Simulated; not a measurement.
## Mending a single-point calculation on AlN

System: AlN (2 atoms in the cell, total charge +10).
Method of the first run: DFT, PBE, plane waves, PAW.

The structure derives from a Materials Project entry. Text and figures count atoms from 1; the logs count them from 0 in places.

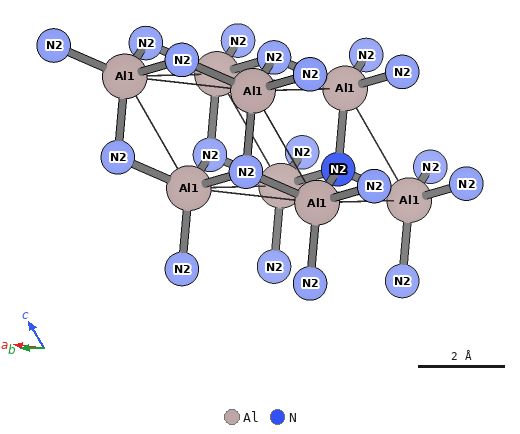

Figure 1. The structure (ball-and-stick view of the reduced cell, seen at an oblique angle; neighbours outside the cell are drawn fainter; atoms are numbered from 1 in the order of the input).

**The input, the first run**
```yaml
crystal:
  lattice:
    - [0.0055039678, 2.2015871044, 2.2015871044]
    - [2.2015871044, 0.0055039678, 2.2015871044]
    - [2.2070910722, 2.2070910722, 0.0]
  atoms:
    - { symbol: Al, position: [0.0, 0.0, 0.0] }
    - { symbol: "N", position: [0.75, 0.75, 0.75] }
basis:
  ecutwfc: 420
kpoints:
  mp_grid: { grid: [10, 10, 10] }
hamiltonian:
  xc: pbe
scf:
  occupations: { method: gaussian, width: 0.05 }
  max_iter: 80
output:
  forces: true
  eigenvalues: true
  stress: true
total_charge: 10
```

Launched with:
```bash
dft run input.yaml --threads 1 --pin off --max-ram 2560MiB --backend cpu --events-out ev --progress --plain --runs-dir out
```

Hardware: 1 thread of Arm Neoverse N1, 16 GiB of memory available, shared host.

**Output (the first run)**
```
Error: inconsistent input (total_charge): 10 leaves -2.000 electrons of the 8 valence electrons — a charged cell must keep at least one electron
```

What should be changed in this input?

Answer. A setting was made wrong on purpose: a charge that the system can't hold (`total_charge`). So large a charge makes the cell unphysical, and its energy depends on the uniform background. The program refused the input: “inconsistent input (total_charge): 10 leaves -2.000 electrons of the 8 valence electrons — a charged cell must keep at least one electron”

A run of the same system that converges differs from this input as follows (lines with − go, lines with + come):
```diff
-  max_iter: 80
-total_charge: 10
```

**Output, shortened to warnings, some set-up lines, iterations and results (the second run)**
```
Basis set: ecut = 420 eV, 411 PW (Γ), exchange–correlation on 48×48×48 points (8 copies of the dense FFT grid, shifted against one another)
Symmetry: 4 space group operations
k-points: 171 of 1000 (time reversal used)
Initial density: superposition of atomic densities (neutral atoms: chi_scale 0, normalization atom), corrected by the library's trained network
[...]
SCF iter   1: F=—  HF=-924.210506 eV  |F-HF|=—  |Δ(HF+E_count)|=         —  Δρ=7.07e-4  dr2=3.76e-5  ethr=1.77e-3  ⟨swp⟩=4.7  Hψ=10006  notcnv=0
SCF iter   2: F=—  HF=-924.210668 eV  |F-HF|=—  |Δ(HF+E_count)|=   1.62e-4  Δρ=3.37e-4  dr2=8.65e-6  ethr=4.70e-7  ⟨swp⟩=2.6  Hψ=3418  notcnv=0
SCF iter   3: F=—  HF=-924.210703 eV  |F-HF|=—  |Δ(HF+E_count)|=   3.49e-5  Δρ=1.77e-4  dr2=4.62e-6  ethr=1.08e-7  ⟨swp⟩=2.0  Hψ=2052  notcnv=0
SCF iter   4: F=-924.210704 eV  HF=-924.210704 eV  |F-HF|=1.27e-7  |Δ(HF+E_count)|=   8.37e-7  Δρ=2.18e-5  dr2=3.07e-8  ethr=5.78e-8  ⟨swp⟩=2.6  Hψ=2000  notcnv=0
SCF iter   5: F=-924.210704 eV  HF=-924.210704 eV  |F-HF|=1.87e-9  |Δ(HF+E_count)|=   1.32e-7  Δρ=3.33e-6  dr2=8.86e-10  ethr=3.84e-10  ⟨swp⟩=2.1  Hψ=1955  notcnv=0
SCF iter   6: F=-924.210704 eV  HF=-924.210704 eV  |F-HF|=1.30e-11  |Δ(HF+E_count)|=   2.14e-9  Δρ=2.79e-7  dr2=6.38e-12  ethr=1.11e-11  ⟨swp⟩=1.1  Hψ=4104  notcnv=0
SCF 1 converged in 6 iterations: F = -924.210704 eV  dr2 = 6.38e-12
SCF converged after 6 iterations
Free energy (F): -924.210704 eV
Harris-Foulkes:  -924.210704 eV  (|F-HF|=1.30e-11)
Internal energy: -924.210704 eV  (E = F + TS)
E sigma→0 (E₀):  -924.210704 eV
Fermi energy:    8.383712 eV
--- Per-component energies (eV) ---
  E_band       = 13.739444
  E_kinetic    = 158.449598
  E_local      = -225.000668  (includes V_loc(G=0)·N_el)
  E_nonlocal   = 55.302664
  E_hartree    = 77.848044
  E_xc         = -101.543832
  E_vxc        = -107.579924  (∫ρ·V_xc dr)
  E_paw        = -595.034003  (= ΣΔE_a)
  E_vpaw       = -23.128417  (= ΣTr[D̂ρ^β])
  E_aug_tail   = 0.000097  (compensation charges beyond the density's cutoff)
  E_ewald      = -294.232603
  E_smearing   = -0.000000  (= −TS)
  E_closure    = 0.000000  (closes the sum)
  Σ components = -924.210704   (vs F -924.210704, Δ=0.00e0)
--- Forces (eV/Å), atoms counted from 1 ---
  atom   1  Al     0.00000000    -0.00000000    -0.03988490
  atom   2  N     -0.00000000     0.00000000     0.03988506
  max |Σ_I F_I| component: 1.60e-7 eV/Å
--- Stress (GPa, compression-positive) ---
        0.008998      -1.065144       0.000000
       -1.065144       0.008998       0.000000
        0.000000      -0.000000       0.005985
  P = ⅓ Tr σ = 0.0080 GPa (0.080 kbar)
```

**The two runs side by side**

| quantity | the first run | the second run |
| --- | --- | --- |
| outcome | refused | converged |
| free energy per atom (eV) | – | −462.1054 |
| gap on the mesh (eV) | – | 3.30 |
| pressure (GPa) | – | 0.01 |
| volume per atom (Å³) | – | 10.67 |
| largest force (eV/Å) | – | 0.040 |
| SCF iterations | – | 6 |
| irreducible k-points | – | 171 |
| plane waves at Γ | – | 411 |
